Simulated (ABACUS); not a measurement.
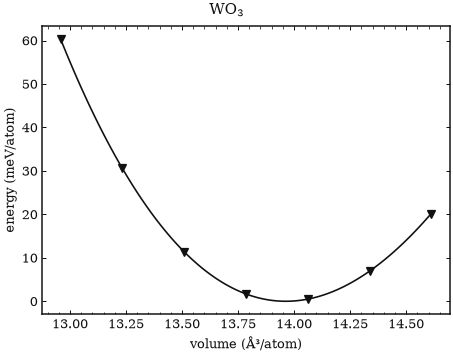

The picture above shows the energy against volume for WO₃, space group Pm-3m (No. 221).

The given structure:
```xyz
4
Lattice="3.8062 0.0000 0.0000 0.0000 3.8062 0.0000 0.0000 0.0000 3.8062" Properties=species:S:1:pos:R:3 pbc="T T T"
W     0.0000    0.0000    0.0000
O     1.9031    0.0000    0.0000
O     0.0000    1.9031    0.0000
O     0.0000    0.0000    1.9031
```

How it was computed, with ABACUS 3.10.1: DFT in plane waves or numerical atomic orbitals with pseudopotentials, no spin polarisation; energies at scaled volumes of the given cell, shape and fractions fixed, counted from the fit's minimum, third-order Birch-Murnaghan fit. Level: PBE.

| setting | value |
| --- | --- |
| k mesh | 7×7×7 |
| occupations | Fermi–Dirac |
| smearing width | 0.05 eV |
| potentials | PseudoDojo NC SR 0.4.1 PBE standard |
| wave cutoff | 1143 eV |
| density cutoff | 4572 eV |
| program settings | basis pw |

From this curve and the settings, what does the calculation give for the pressure at the same points?

The pressure falls from 20.49 GPa at volume 12.96 Å³/atom to −9.62 GPa at 14.61 Å³/atom, and changes sign near 13.96 Å³/atom.

```tsv
volume (Å³/atom)	pressure (GPa)
12.96	20.49
13.23	14.01
13.51	8.21
13.79	3.00
14.06	-1.68
14.34	-5.87
14.61	-9.62
```

Timing: 8 timed runs behind this (PBE equation of state; inputs of 4 atoms) needed 4.3 to 33 s of wall time each (median 4.7 s), on 4 MPI ranks of AMD EPYC 9R45 (Zen 5). Launch command: `OMP_NUM_THREADS=1 mpirun -np 4 abacus > log`. The hosts were shared with other jobs.
